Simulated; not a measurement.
**Geometry relaxation of WS2 (part 1 of 2)**

The run: geometry relaxation of WS2 (R3m, 3 atoms in the cell). Method and program: DFT, PBEsol, plane waves, PAW, no spin polarisation.

The structure derives from an entry of the Crystallography Open Database. Some settings of this run were made unusual or wrong on purpose. Figures and captions count atoms from 1; the log counts them from 0 in places.

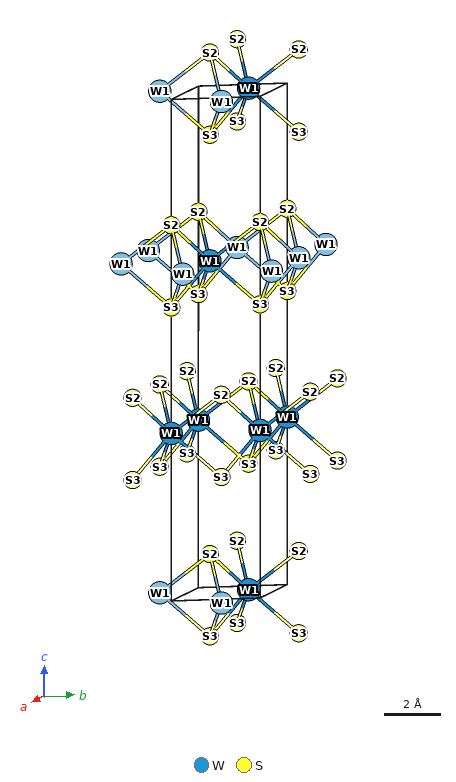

Figure 1. The structure as given in the input (ball-and-stick view of the cell 3 times as large as that of the calculation, set on its symmetry axes, seen slightly off an axis; neighbours outside the cell are drawn fainter; atoms are numbered from 1 in the order of the input). Near neighbours in the crystal (not all of them lie inside the picture): W has 6 S at 2.41 Å; S has 3 W at 2.41 Å.

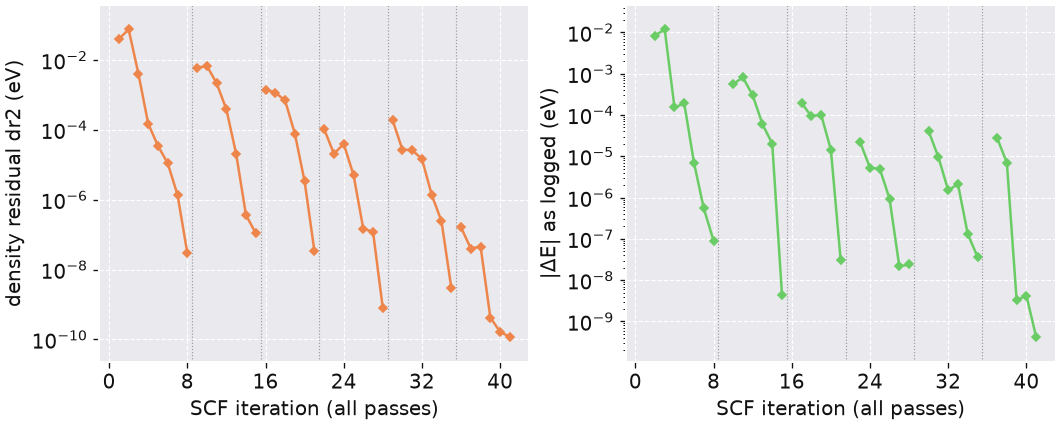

Figure 2. Convergence of the self-consistent field: density residual dr2 and size of the energy change against the SCF iteration. The dotted lines part the SCF passes of the relaxation: geometry steps, rejected trials and re-solves on a re-selected basis. The 6 passes take 6 to 8 iterations each, 41 in all.

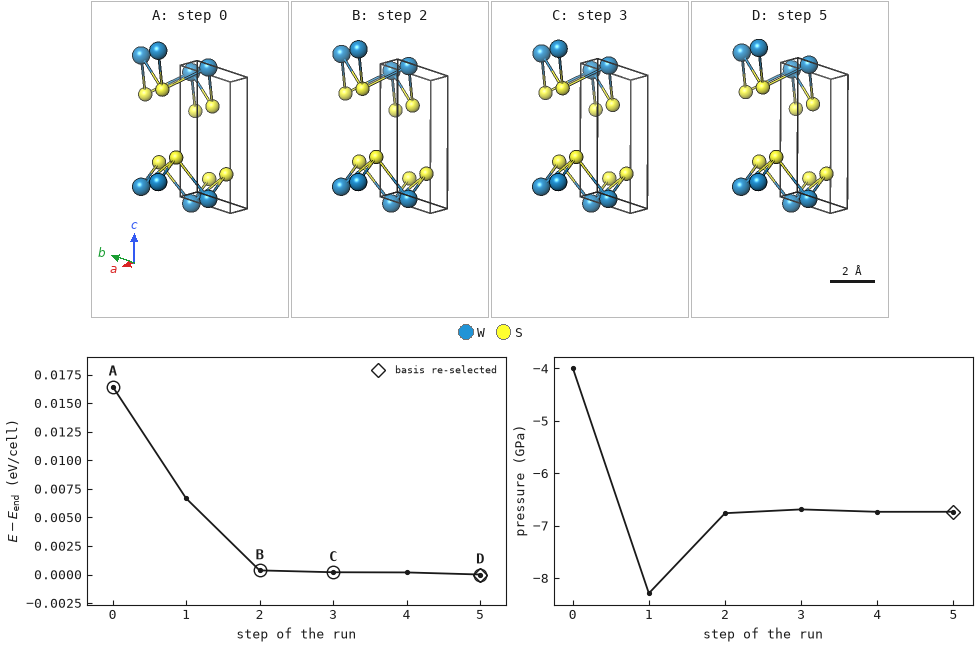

Figure 3. Frames of the relaxation (ball-and-stick view of the cell of the calculation, repeated 2 × 2 × 1, seen at an oblique angle) above the curves, on which the letters mark them (the first geometry is step 0 here and step 1 in the log).

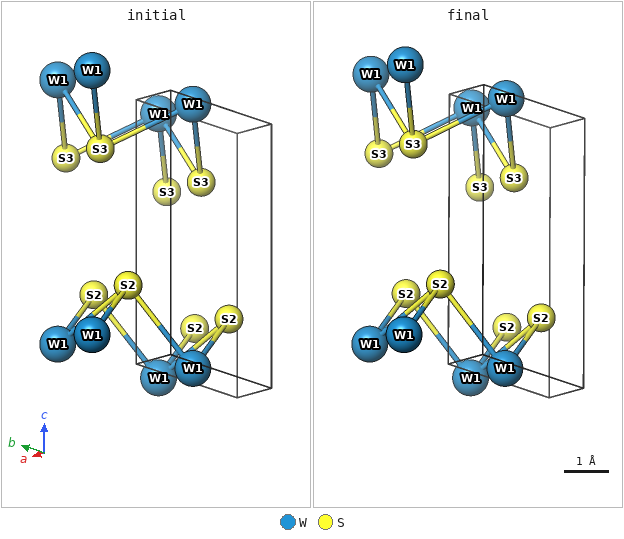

Figure 4. Before (left) and after (right) the relaxation, at one scale (ball-and-stick view of the cell of the calculation, repeated 2 × 2 × 1, seen at an oblique angle). The energy falls by 16.3 meV per cell of the calculation in 4 geometry steps. Largest force component: 0.56 eV/Å at the start, 0.00068 eV/Å at the end. Pressure: −3.99 GPa at the start and −6.73 GPa at the end. The largest moves relative to the cell, 0.005 Å, are those of S2 and S3. W stays in place. The volume changes by +2.2 %, with a = b stay at 3.272 Å, c 6.368 → 6.495 Å (+2.0 %), β 75.1° → 75.4°. Distances before and after: W1–S2 2.410 → 2.427 Å. The space group stays R3m (No. 160). A last SCF at the same geometry on a re-selected plane-wave basis shifts the energy by −0.2 meV per cell of the calculation. (Atoms are counted from 1 in the order of the input.)

These pictures come from the run below.

Input
```yaml
crystal:
  lattice:
    - [3.272059091, 0.0, 0.0]
    - [-1.6360295455, 2.8336862955, 0.0]
    - [1.6360295455, 0.9445620985, 6.0808222703]
  atoms:
    - { symbol: W, position: [0.3320569721, 0.666028486, 1.0019145419] }
    - { symbol: S, position: [0.5014169608, 0.2507084804, 0.2478745588] }
    - { symbol: S, position: [0.8293260672, 0.4146630336, 0.7560108993] }
basis:
  ecutwfc: 420
kpoints:
  mp_grid: { grid: [9, 8, 6] }
hamiltonian:
  xc: pbesol
scf:
  occupations: { method: gaussian, width: 0.02 }
  max_iter: 80
output:
  forces: true
  eigenvalues: true
  stress: true
relax:
  adjacent_minimum: "off"
  f_tol: 0.01
  max_steps: 50
  cell: { fix: [a, b, gamma], stress_tol: 0.1 }
```

Command:
```bash
dft run input.yaml --threads 2 --pin off --max-ram 5120MiB --backend cpu --events-out ev --progress --plain --runs-dir out
```

Output
```
Warning: crystal.symmetry: narrowed to the stabiliser of the k-point mesh — unitary ops 6 → 1; excluded 5 operations that carry a point of the 9×8×6 mesh (shift [0, 0, 0]) off the mesh (the run samples exactly the mesh kpoints.mp_grid names, as under crystal.symmetry.detect: false, and its converged state has the mesh's symmetry, not the crystal's; ε∞, the Born charges and the force constants of a linear response (`dielectric:` by the response, `phonons.method: dfpt`) are averaged over those of the crystal's operations that the state keeps within a tolerance, where `mesh_tensors`, `unaveraged_element` or `gamma_mean_max_change_ev_ang2` stands beside them; a row that `dielectric.field_direction` solves alone is averaged likewise, with nothing beside; a Γ-centred mesh of equal divisions is mapped onto itself by every operation and keeps the whole group, as does a half-shifted one under kpoints.further_shifts: images)
The last accepted step is kept in [file] (removed where the run ends without a failure and the disk answers)
Engine: dft, x86_64-unknown-linux-gnu
Pseudopotentials: kind: paw
Pseudopotential: W, paw, valence charge 14, recommended cutoff 420 eV (normal), W.paw
Pseudopotential: S, paw, valence charge 6, recommended cutoff 420 eV (normal), S.paw
Functional definition: PBEsol
  exchange = pbesol_x
  correlation = pbesol_c
Crystal: 3 atoms, lattice volume = 56.381 Å³
Basis set: ecut = 420 eV, 1113 PW (Γ), exchange–correlation on 48×48×90 points (8 copies of the dense FFT grid, shifted against one another)
Bands: 17, of which v1, the nominal top of the filled ones, is band 13 counted from 1 (12 counted from 0)
Symmetry: 1 space group operations
k-points: 218 of 432 (time reversal used)
Non-local potential: W, projectors of the file, l = 0: 3, l = 1: 2, l = 2: 2, l = 3: 1
Non-local potential: S, projectors of the file, l = 0: 2, l = 1: 2, l = 2: 2
PAW form: soft (Blöchl's): semilocal exchange-correlation on the pseudo side does not see the compensation charge
PAW frozen core: W, regenerated for the run's functional, and the local potential with it (the file was generated under x = pbe(κ = 0.804, μ = 0.2195149727645171), c = pbe(β = 0.06672455060314922))
PAW frozen core: S, regenerated for the run's functional, and the local potential with it (the file was generated under x = pbe(κ = 0.804, μ = 0.2195149727645171), c = pbe(β = 0.06672455060314922))
PAW one-centre angular grid: W, 590 points (default); XC on 64 Gauss nodes
PAW one-centre angular grid: S, 110 points (default); XC on 64 Gauss nodes
Initial density: superposition of atomic densities (neutral atoms: chi_scale 0, normalization atom), corrected by the library's trained network
Initial wavefunctions: pseudopotential atomic-orbital guess
Functional: x = pbesol(κ = 0.804, μ = 0.12345679012345678), c = pbesol(β = 0.046)
SCF iter   1: F=—  HF=-12028.919598 eV  |F-HF|=—  |Δ(HF+E_count)|=         —  Δρ=7.43e-3  dr2=4.03e-2  ethr=1.77e-3  ⟨swp⟩=6.0  Hψ=21858  notcnv=0
preconditioner: auto → none  [insulator: Δε(μ)=0.318 eV  Ē_g=8.591 eV  σ=0.020 eV  W_gap=1.00  n_scr=16 (ndim 8)  ℏωp=21.0 eV  f_vac=0.025  D(μ)=0.00/eV (n_scr^D=0)  ε∞_Penn≈7.0]
SCF iter   2: F=—  HF=-12028.927990 eV  |F-HF|=—  |Δ(HF+E_count)|=   8.39e-3  Δρ=6.75e-3  dr2=7.58e-2  ethr=1.55e-4  ⟨swp⟩=3.1  Hψ=8434  notcnv=0
SCF iter   3: F=—  HF=-12028.916077 eV  |F-HF|=—  |Δ(HF+E_count)|=   1.19e-2  Δρ=2.35e-3  dr2=4.05e-3  ethr=1.55e-4  ⟨swp⟩=3.0  Hψ=6449  notcnv=0
SCF iter   4: F=—  HF=-12028.916231 eV  |F-HF|=—  |Δ(HF+E_count)|=   1.53e-4  Δρ=8.74e-4  dr2=1.50e-4  ethr=1.56e-5  ⟨swp⟩=2.1  Hψ=5793  notcnv=0
SCF iter   5: F=—  HF=-12028.916422 eV  |F-HF|=—  |Δ(HF+E_count)|=   1.91e-4  Δρ=2.25e-4  dr2=3.50e-5  ethr=5.79e-7  ⟨swp⟩=2.0  Hψ=5295  notcnv=0
SCF iter   6: F=—  HF=-12028.916429 eV  |F-HF|=—  |Δ(HF+E_count)|=   6.91e-6  Δρ=9.55e-5  dr2=1.10e-5  ethr=1.35e-7  ⟨swp⟩=2.0  Hψ=5400  notcnv=0
SCF iter   7: F=—  HF=-12028.916428 eV  |F-HF|=—  |Δ(HF+E_count)|=   5.46e-7  Δρ=3.61e-5  dr2=1.37e-6  ethr=4.23e-8  ⟨swp⟩=2.0  Hψ=4379  notcnv=0
SCF iter   8: F=-12028.916428 eV  HF=-12028.916428 eV  |F-HF|=7.17e-9  |Δ(HF+E_count)|=   9.02e-8  Δρ=6.60e-6  dr2=3.00e-8  ethr=3.85e-10  ⟨swp⟩=4.0  Hψ=16635  notcnv=0
SCF 1 converged in 8 iterations: F = -12028.916428 eV  dr2 = 3.00e-8
  greatest PAW one-centre occupation: 1.000 electrons in one spin orbital (limit 2), on the W atom at site 0 (counted from 0), in its partial waves of l = 0
relax step   1: F+E_penalty+E_count = -12028.91642840 eV  Δ(F+E_penalty+E_count) = +0.000e0 eV  max|allowed force component| = 5.624e-1 eV/Å  Δτ_max = 0.0000 Å  P = -3.987 GPa  Ω = 56.381 Å³  fix = [a, b, gamma]  reactions: a -8.482, b -8.507 GPa; gamma +4.905 GPa/rad  (8 SCF iters, dr2 threshold 1.00e-7 eV, accepted)
Crystal: 3 atoms, lattice volume = 56.765 Å³
Initial density: handed on by an earlier stage of this run
Initial wavefunctions: those handed on with the density
iter 1 solved again at ethr=2.42e-5 eV; its pass at ethr=3.10e-3 eV (dr2=6.30e-3 eV) is discarded
SCF iter   1: F=—  HF=-12028.927980 eV  |F-HF|=—  |Δ(HF+E_count)|=         —  Δρ=3.06e-3  dr2=5.95e-3  ethr=2.42e-5  ⟨swp⟩=1.9  Hψ=22882  notcnv=0
preconditioner: auto → none  [insulator: Δε(μ)=0.665 eV  Ē_g=8.482 eV  σ=0.020 eV  W_gap=1.00  n_scr=16 (ndim 8)  ℏωp=20.9 eV  f_vac=0.016  D(μ)=0.00/eV (n_scr^D=0)  ε∞_Penn≈7.1]
SCF iter   2: F=—  HF=-12028.927412 eV  |F-HF|=—  |Δ(HF+E_count)|=   5.68e-4  Δρ=2.02e-3  dr2=6.83e-3  ethr=2.29e-5  ⟨swp⟩=2.6  Hψ=6275  notcnv=0
SCF iter   3: F=—  HF=-12028.926598 eV  |F-HF|=—  |Δ(HF+E_count)|=   8.14e-4  Δρ=1.36e-3  dr2=2.17e-3  ethr=2.29e-5  ⟨swp⟩=2.3  Hψ=6113  notcnv=0
SCF iter   4: F=—  HF=-12028.926296 eV  |F-HF|=—  |Δ(HF+E_count)|=   3.02e-4  Δρ=6.40e-4  dr2=3.86e-4  ethr=8.35e-6  ⟨swp⟩=1.0  Hψ=3706  notcnv=0
SCF iter   5: F=—  HF=-12028.926235 eV  |F-HF|=—  |Δ(HF+E_count)|=   6.01e-5  Δρ=1.52e-4  dr2=2.03e-5  ethr=1.48e-6  ⟨swp⟩=1.8  Hψ=3879  notcnv=0
SCF iter   6: F=—  HF=-12028.926215 eV  |F-HF|=—  |Δ(HF+E_count)|=   2.03e-5  Δρ=2.46e-5  dr2=3.67e-7  ethr=7.79e-8  ⟨swp⟩=2.0  Hψ=5101  notcnv=0
SCF iter   7: F=-12028.926215 eV  HF=-12028.926215 eV  |F-HF|=9.23e-8  |Δ(HF+E_count)|=   4.37e-9  Δρ=1.01e-5  dr2=1.10e-7  ethr=1.15e-9  ⟨swp⟩=6.0  Hψ=17160  notcnv=0
SCF 2 converged in 7 iterations: F = -12028.926215 eV  dr2 = 1.10e-7
relax step   2: F+E_penalty+E_count = -12028.92621506 eV  Δ(F+E_penalty+E_count) = -9.787e-3 eV  max|allowed force component| = 3.440e-1 eV/Å  Δτ_max = 0.0346 Å  P = -8.290 GPa  Ω = 56.765 Å³  energy of the carried Pulay correction = -5.382e-5 eV  fix = [a, b, gamma]  reactions: a -11.123, b -11.143 GPa; gamma +6.428 GPa/rad  (7 SCF iters, dr2 threshold 3.00e-7 eV, accepted)
Crystal: 3 atoms, lattice volume = 57.003 Å³
Basis set: ecut = 420 eV, 1125 PW (Γ), exchange–correlation on 48×48×90 points (8 copies of the dense FFT grid, shifted against one another)
iter 1 solved again at ethr=5.49e-6 eV; its pass at ethr=3.10e-3 eV (dr2=1.43e-3 eV) is discarded
SCF iter   1: F=—  HF=-12028.932928 eV  |F-HF|=—  |Δ(HF+E_count)|=         —  Δρ=1.70e-3  dr2=1.43e-3  ethr=5.49e-6  ⟨swp⟩=2.1  Hψ=22599  notcnv=0
preconditioner: auto → none  [insulator: Δε(μ)=0.577 eV  Ē_g=8.522 eV  σ=0.020 eV  W_gap=1.00  n_scr=16 (ndim 8)  ℏωp=20.9 eV  f_vac=0.021  D(μ)=0.00/eV (n_scr^D=0)  ε∞_Penn≈7.0]
SCF iter   2: F=—  HF=-12028.932730 eV  |F-HF|=—  |Δ(HF+E_count)|=   1.97e-4  Δρ=9.50e-4  dr2=1.17e-3  ethr=5.49e-6  ⟨swp⟩=2.0  Hψ=6139  notcnv=0
SCF iter   3: F=—  HF=-12028.932637 eV  |F-HF|=—  |Δ(HF+E_count)|=   9.33e-5  Δρ=7.54e-4  dr2=7.00e-4  ethr=4.50e-6  ⟨swp⟩=2.0  Hψ=6037  notcnv=0
SCF iter   4: F=—  HF=-12028.932535 eV  |F-HF|=—  |Δ(HF+E_count)|=   1.02e-4  Δρ=3.12e-4  dr2=7.83e-5  ethr=2.69e-6  ⟨swp⟩=1.0  Hψ=3706  notcnv=0
SCF iter   5: F=—  HF=-12028.932521 eV  |F-HF|=—  |Δ(HF+E_count)|=   1.44e-5  Δρ=7.31e-5  dr2=3.34e-6  ethr=3.01e-7  ⟨swp⟩=1.9  Hψ=4030  notcnv=0
SCF iter   6: F=-12028.932521 eV  HF=-12028.932521 eV  |F-HF|=1.13e-8  |Δ(HF+E_count)|=   3.06e-8  Δρ=9.06e-6  dr2=3.44e-8  ethr=1.15e-9  ⟨swp⟩=4.7  Hψ=17459  notcnv=0
SCF 3 converged in 6 iterations: F = -12028.932521 eV  dr2 = 3.44e-8
relax step   3: F+E_penalty+E_count = -12028.93252090 eV  Δ(F+E_penalty+E_count) = -6.306e-3 eV  max|allowed force component| = 1.360e-2 eV/Å  Δτ_max = 0.0229 Å  P = -6.761 GPa  Ω = 57.003 Å³  energy of the carried Pulay correction = -8.703e-5 eV  fix = [a, b, gamma]  reactions: a -10.160, b -10.182 GPa; gamma +5.872 GPa/rad  (6 SCF iters, dr2 threshold 3.00e-7 eV, accepted)
```

The run behind this (3 atoms in its input) took 94 s of wall time on 2 threads of Intel Xeon Platinum 8259CL (Skylake/Cascade Lake), with a peak memory of 0.59 GiB. The host was shared with other jobs. The program was a development build.
